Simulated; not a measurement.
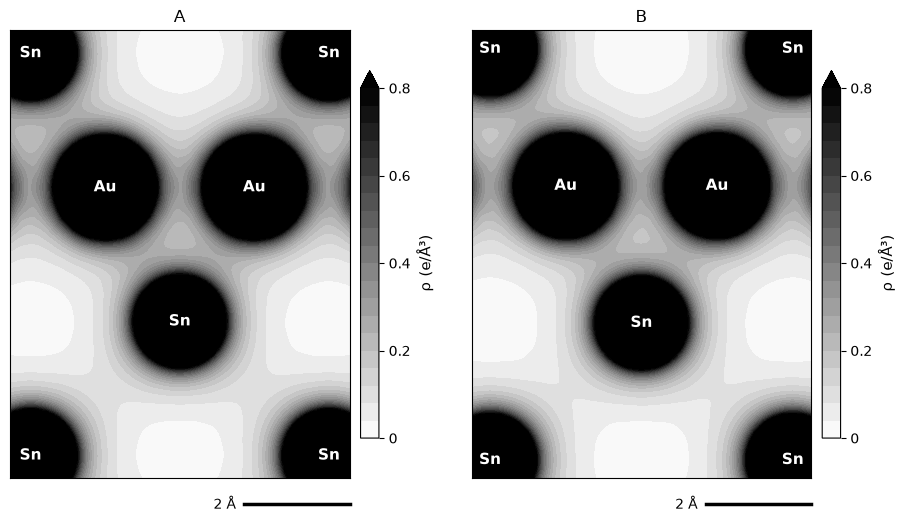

SnAu. The valence electron density of two cells that differ in size and shape, on the (110) plane of each (indices in the axes of the calculation cell), at one length scale and on one colour scale: B has 25.4 Å³ an atom and A 23.9.

Method: DFT PBE, scalar-relativistic, plane waves, PAW.

In a PAW calculation such maps are meaningful between the atoms, not at the nuclei.

The larger cell:

```cif
data_structure
_symmetry_space_group_name_H-M 'P 1'
_symmetry_Int_Tables_number 1
_cell_length_a 4.5118
_cell_length_b 4.5118
_cell_length_c 5.7527
_cell_angle_alpha 90.000
_cell_angle_beta 90.000
_cell_angle_gamma 120.000
_cell_volume 101.42
loop_
_atom_site_label
_atom_site_type_symbol
_atom_site_fract_x
_atom_site_fract_y
_atom_site_fract_z
_atom_site_occupancy
Sn1 Sn 0.33333 0.66667 0.25000 1
Sn2 Sn 0.66667 0.33333 0.75000 1
Au1 Au 0.00000 0.00000 0.00000 1
Au2 Au 0.00000 0.00000 0.50000 1
```

The smaller cell: a = 4.414 Å, b = 4.414 Å, c = 5.670 Å, α = 90.00°, β = 90.00°, γ = 120.00°.

Question: What does the compression do to the bonding and the properties?

Answer: From the larger cell to the smaller, Sn–Au goes from 2.98 to 2.92 Å, and the density at its midpoint from 0.25 to 0.28 e/Å³; Au–Au goes from 2.88 to 2.83 Å, and the density at its midpoint from 0.29 to 0.31 e/Å³; the pressure goes from −3.7 to 0.0 GPa.

Wall-clock times with 4 atoms in the input: PBE single point, 26 s on 2 threads of Intel Xeon 6975P-C (Granite Rapids); PBE fixed-volume relaxation, 2 min on one thread of Arm Neoverse N1. Launch command of the longer: `dft run input.yaml --threads 1 --pin off --max-ram 2560MiB --backend cpu --events-out ev --progress --plain --runs-dir out`. Each time covers all that its run computed. The hosts were shared, so the times are rough. The program was a development build.
